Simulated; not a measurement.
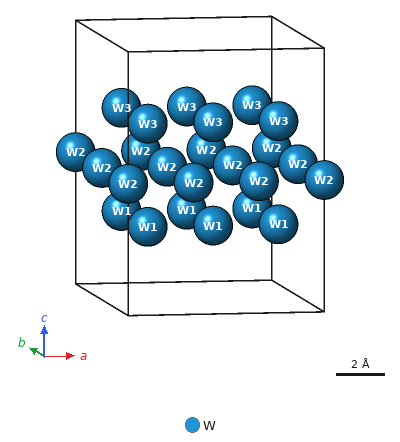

The structure of run A (spheres-only view of the 3 × 2 repeat of the cell, with the vacuum cut short, seen slightly off an axis; atoms are numbered from 1 in the order of the input). An atom can appear more than once, as a periodic image.

# What a change does: geometry relaxation on W

System: W (slab, 3 atoms in the cell).
Method of run A: DFT, PBE, plane waves, PAW, PAW set soft_1, no spin polarisation.

The structure derives from an entry of the Crystallography Open Database. The input holds or restrains some coordinates. Text and figures count atoms from 1; the logs count them from 0 in places.

The input, run A:
```yaml
crystal:
  lattice:
    - [2.7571643597, 0.0, 0.0]
    - [-0.9190547866, 2.5994794874, 0.0]
    - [0.0, 0.0, 18.5024305454]
  atoms:
    - { symbol: W, position: [0.5, 0.5, 0.3783286732] }
    - { symbol: W, position: [0.0, 0.0, 0.5] }
    - { symbol: W, position: [0.5, 0.5, 0.6216713268] }
basis:
  ecutwfc: 420
kpoints:
  mp_grid: { grid: [11, 11, 1], shift: [0.5, 0.5, 0.0] }
hamiltonian:
  xc: pbe
  pseudopotentials: { kind: paw, paw: { folder: soft_1 } }
scf:
  occupations: { method: gaussian, width: 0.1 }
output:
  forces: true
  eigenvalues: true
relax:
  adjacent_minimum: "off"
  f_tol: 0.03
  max_steps: 50
  constraints: [{ sites: [0] }]
efield:
  axis: 3
  dipole_correction: true
  ramp_width: 0.04
```

Launched with:
```bash
dft run input.yaml --threads 1 --pin off --max-ram 3072MiB --backend cpu --events-out ev --progress --plain --runs-dir out
```

Hardware: 1 thread of Arm Neoverse V1, 24 GiB of memory available, shared host.

Output, shortened to warnings, some set-up lines, iterations and results (run A):
```
Basis set: ecut = 420 eV, 2631 PW (Γ), exchange–correlation on 40×40×250 points (8 copies of the dense FFT grid, shifted against one another)
Symmetry: 4 space group operations
k-points: 36 of 121
Initial density: superposition of atomic densities (neutral atoms: chi_scale 0, normalization atom)
[...]
SCF iter   1: F=—  HF=-31156.058948 eV  |F-HF|=—  |Δ(HF+E_count)|=         —  Δρ=4.18e-2  dr2=7.52e0  ethr=3.10e-3  p=0.000 e·Å  D=6.69e-15 V/Å  ΔV_dip=-0.00 eV  …
SCF iter   2: F=—  HF=-31154.934778 eV  |F-HF|=—  |Δ(HF+E_count)|=    1.12e0  Δρ=2.23e-2  dr2=1.30e0  ethr=3.10e-3  p=0.000 e·Å  D=1.89e-5 V/Å  ΔV_dip=-0.00 eV  …
SCF iter   3: F=—  HF=-31154.764282 eV  |F-HF|=—  |Δ(HF+E_count)|=   1.70e-1  Δρ=6.62e-3  dr2=1.26e-1  ethr=3.10e-3  p=-0.000 e·Å  D=-5.44e-7 V/Å  ΔV_dip=0.00 eV  …
SCF iter   4: F=—  HF=-31154.742030 eV  |F-HF|=—  |Δ(HF+E_count)|=   2.23e-2  Δρ=3.08e-3  dr2=4.87e-2  ethr=3.01e-4  p=0.000 e·Å  D=1.11e-5 V/Å  ΔV_dip=-0.00 eV  …
SCF iter   5: F=—  HF=-31154.738186 eV  |F-HF|=—  |Δ(HF+E_count)|=   3.84e-3  Δρ=8.19e-4  dr2=1.84e-3  ethr=1.16e-4  p=0.000 e·Å  D=2.13e-6 V/Å  ΔV_dip=-0.00 eV  …
[... 23 lines ...]
SCF iter   4: F=—  HF=-31154.785615 eV  |F-HF|=—  |Δ(HF+E_count)|=   6.34e-6  Δρ=3.92e-5  dr2=4.50e-6  ethr=7.94e-8  p=0.000 e·Å  D=7.53e-5 V/Å  ΔV_dip=-0.00 eV  …
SCF iter   5: F=—  HF=-31154.785616 eV  |F-HF|=—  |Δ(HF+E_count)|=   5.78e-7  Δρ=1.48e-5  dr2=5.93e-7  ethr=1.07e-8  p=0.000 e·Å  D=2.51e-5 V/Å  ΔV_dip=-0.00 eV  …
SCF iter   6: F=-31154.785616 eV  HF=-31154.785616 eV  |F-HF|=1.17e-8  |Δ(HF+E_count)|=   5.09e-8  Δρ=4.23e-6  dr2=5.62e-8  ethr=2.38e-10  p=0.000 e·Å  D=1.31e-5 V/Å  …
SCF 4 converged in 6 iterations: F = -31154.785616 eV  dr2 = 5.62e-8
relax step   4: F+E_penalty+E_count = -31154.78561582 eV  Δ(F+E_penalty+E_count) = -4.291e-4 eV  max|allowed force component| = 1.991e-3 eV/Å  Δτ_max = 0.0049 Å  (6 SCF …
SCF converged after 6 iterations
Free energy (F): -31154.785616 eV
Harris-Foulkes:  -31154.785616 eV  (|F-HF|=1.17e-8)
Internal energy: -31154.774814 eV  (E = F + TS)
E sigma→0 (E₀):  -31154.780215 eV
Entropy (-TS):   -0.010802 eV (-3.601 meV/atom)
Fermi energy:    4.965739 eV
Dipole field:    D = -0.000109 V/Å  (p = -0.000080 e·Å, saw-weighted, corrected)
Work function:   Φ+ = 4.8898 eV   Φ− = 4.8878 eV
Levels:          The Fermi level and band energies are counted from a zero that moves with the ramp; work functions are not
--- Per-component energies (eV) ---
  E_band       = -971.914781
  E_kinetic    = 1258.542792
  E_local      = -31298.671223  (includes V_loc(G=0)·N_el)
  E_nonlocal   = -75.041711
  E_hartree    = 15159.278622
  E_xc         = -798.689105
  E_vxc        = -688.104118  (∫ρ·V_xc dr)
  E_paw        = -25733.285157  (= ΣΔE_a)
  E_vpaw       = -487.179995  (= ΣTr[D̂ρ^β])
  E_aug_tail   = 0.000445  (compensation charges beyond the density's cutoff)
  E_efield     = 0.000000  (sawtooth field / dipole correction)
  E_vefield    = -0.000315  (∫n·V_field dr)
  E_ewald      = 10333.090522
  E_smearing   = -0.010802  (= −TS)
  E_closure    = -0.000000  (closes the sum)
  Σ components = -31154.785616   (vs F -31154.785616, Δ=0.00e0)
--- Forces (eV/Å), atoms counted from 1 ---
  atom   1  W      0.00000000     0.00000000     0.00119369
  atom   2  W      0.00000000     0.00000000     0.00074006
  atom   3  W      0.00000000     0.00000000    -0.00199077
  max |Σ_I F_I| component: 5.70e-5 eV/Å
--- Relaxed structure (4 steps of the walk, 4 accepted, 0 SCFs on fresh bases) ---
  F+E_penalty+E_count = -31154.78561582 eV   max|allowed force component| = 1.991e-3 eV/Å
  atoms:
    - { symbol: W, position: [0.5, 0.5, 0.3783286732000001] }
    - { symbol: W, position: [-6.985183663885936e-35, -1.8449638643978702e-46, 0.49628841254000744] }
    - { symbol: W, position: [0.5, 0.5, 0.614253862227018] }
```

For run B the input was changed thus:
```diff
-  mp_grid: { grid: [11, 11, 1], shift: [0.5, 0.5, 0.0] }
+  mp_grid: { grid: [11, 11, 1] }
```

How does run B compare with run A?

The free energy of run B is 5.0 meV per atom higher, which measures how much it depends on this numerical setting. The SCF takes 23 iterations over all geometry steps against 25.

Output, shortened to warnings, some set-up lines, iterations and results (run B):
```
Basis set: ecut = 420 eV, 2631 PW (Γ), exchange–correlation on 40×40×250 points (8 copies of the dense FFT grid, shifted against one another)
Symmetry: 4 space group operations
k-points: 36 of 121
Initial density: superposition of atomic densities (neutral atoms: chi_scale 0, normalization atom)
[...]
SCF iter   1: F=—  HF=-31156.079584 eV  |F-HF|=—  |Δ(HF+E_count)|=         —  Δρ=4.24e-2  dr2=7.94e0  ethr=3.10e-3  p=0.000 e·Å  D=6.69e-15 V/Å  ΔV_dip=-0.00 eV  …
SCF iter   2: F=—  HF=-31154.991015 eV  |F-HF|=—  |Δ(HF+E_count)|=    1.09e0  Δρ=2.28e-2  dr2=1.63e0  ethr=3.10e-3  p=0.000 e·Å  D=2.82e-6 V/Å  ΔV_dip=-0.00 eV  …
SCF iter   3: F=—  HF=-31154.739889 eV  |F-HF|=—  |Δ(HF+E_count)|=   2.51e-1  Δρ=6.14e-3  dr2=1.10e-1  ethr=3.10e-3  p=-0.000 e·Å  D=-1.32e-5 V/Å  ΔV_dip=0.00 eV  …
SCF iter   4: F=—  HF=-31154.719286 eV  |F-HF|=—  |Δ(HF+E_count)|=   2.06e-2  Δρ=1.67e-3  dr2=7.07e-3  ethr=2.61e-4  p=-0.000 e·Å  D=-5.86e-6 V/Å  ΔV_dip=0.00 eV  …
SCF iter   5: F=—  HF=-31154.719601 eV  |F-HF|=—  |Δ(HF+E_count)|=   3.15e-4  Δρ=4.95e-4  dr2=6.22e-4  ethr=1.68e-5  p=-0.000 e·Å  D=-2.43e-6 V/Å  ΔV_dip=0.00 eV  …
[... 21 lines ...]
SCF iter   3: F=—  HF=-31154.770557 eV  |F-HF|=—  |Δ(HF+E_count)|=   6.08e-5  Δρ=7.04e-5  dr2=2.50e-5  ethr=9.30e-7  p=0.000 e·Å  D=1.77e-4 V/Å  ΔV_dip=-0.00 eV  …
SCF iter   4: F=—  HF=-31154.770553 eV  |F-HF|=—  |Δ(HF+E_count)|=   4.08e-6  Δρ=1.90e-5  dr2=1.18e-6  ethr=5.96e-8  p=0.000 e·Å  D=6.45e-5 V/Å  ΔV_dip=-0.00 eV  …
SCF iter   5: F=-31154.770553 eV  HF=-31154.770553 eV  |F-HF|=1.26e-8  |Δ(HF+E_count)|=   2.72e-7  Δρ=5.04e-6  dr2=6.37e-8  ethr=2.38e-10  p=0.000 e·Å  D=2.01e-5 V/Å  …
SCF 4 converged in 5 iterations: F = -31154.770553 eV  dr2 = 6.37e-8
relax step   4: F+E_penalty+E_count = -31154.77055306 eV  Δ(F+E_penalty+E_count) = -2.884e-4 eV  max|allowed force component| = 2.214e-3 eV/Å  Δτ_max = 0.0042 Å  (5 SCF …
SCF converged after 5 iterations
Free energy (F): -31154.770553 eV
Harris-Foulkes:  -31154.770553 eV  (|F-HF|=1.26e-8)
Internal energy: -31154.758197 eV  (E = F + TS)
E sigma→0 (E₀):  -31154.764375 eV
Entropy (-TS):   -0.012356 eV (-4.119 meV/atom)
Fermi energy:    4.954034 eV
Dipole field:    D = 0.000040 V/Å  (p = 0.000029 e·Å, saw-weighted, corrected)
Work function:   Φ+ = 4.9070 eV   Φ− = 4.9077 eV
Levels:          The Fermi level and band energies are counted from a zero that moves with the ramp; work functions are not
--- Per-component energies (eV) ---
  E_band       = -972.332210
  E_kinetic    = 1258.784590
  E_local      = -31355.116251  (includes V_loc(G=0)·N_el)
  E_nonlocal   = -75.029003
  E_hartree    = 15187.246689
  E_xc         = -798.773222
  E_vxc        = -688.212183  (∫ρ·V_xc dr)
  E_paw        = -25733.321846  (= ΣΔE_a)
  E_vpaw       = -487.236949  (= ΣTr[D̂ρ^β])
  E_aug_tail   = 0.000445  (compensation charges beyond the density's cutoff)
  E_efield     = 0.000000  (sawtooth field / dipole correction)
  E_vefield    = 0.000122  (∫n·V_field dr)
  E_ewald      = 10361.450400
  E_smearing   = -0.012356  (= −TS)
  E_closure    = 0.000000  (closes the sum)
  Σ components = -31154.770553   (vs F -31154.770553, Δ=0.00e0)
--- Forces (eV/Å), atoms counted from 1 ---
  atom   1  W      0.00000000     0.00000000    -0.00171668
  atom   2  W      0.00000000     0.00000000    -0.00061772
  atom   3  W      0.00000000     0.00000000     0.00221377
  max |Σ_I F_I| component: 1.21e-4 eV/Å
--- Relaxed structure (4 steps of the walk, 4 accepted, 0 SCFs on fresh bases) ---
  F+E_penalty+E_count = -31154.77055306 eV   max|allowed force component| = 2.214e-3 eV/Å
  atoms:
    - { symbol: W, position: [0.5, 0.5, 0.3783286732000001] }
    - { symbol: W, position: [-3.183887410892473e-34, 9.261132631021465e-35, 0.4960503289602196] }
    - { symbol: W, position: [0.5, 0.5, 0.613768881567535] }
```

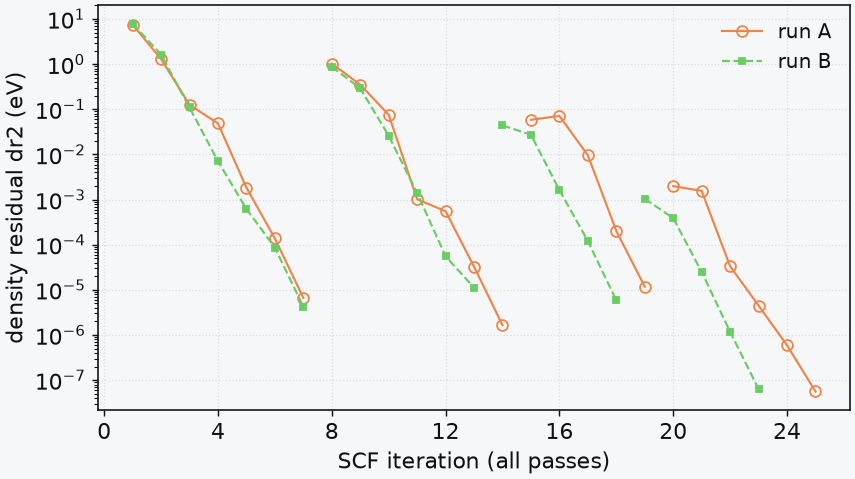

Convergence of the two runs: density residual dr2 against the SCF iteration. A break in a curve parts two SCF passes. Run A takes 25 iterations in all, and run B takes 23.

The two runs side by side:

| quantity | run A | run B |
| --- | --- | --- |
| outcome | converged | converged |
| free energy per atom (eV) | −10384.9285 | −10384.9235 |
| energy per atom, smearing taken to zero (eV) | −10384.9267 | −10384.9215 |
| gap on the mesh (eV) | 0.00 | 0.00 |
| largest force (eV/Å) | 0.002 | 0.002 |
| SCF iterations | 25 | 23 |
| irreducible k-points | 36 | 36 |
| work function (eV) | – | 4.91 |
| wall time (shared host) | 51 s | 49 s |

For both runs: Spin–orbit coupling is left out, which matters for W.
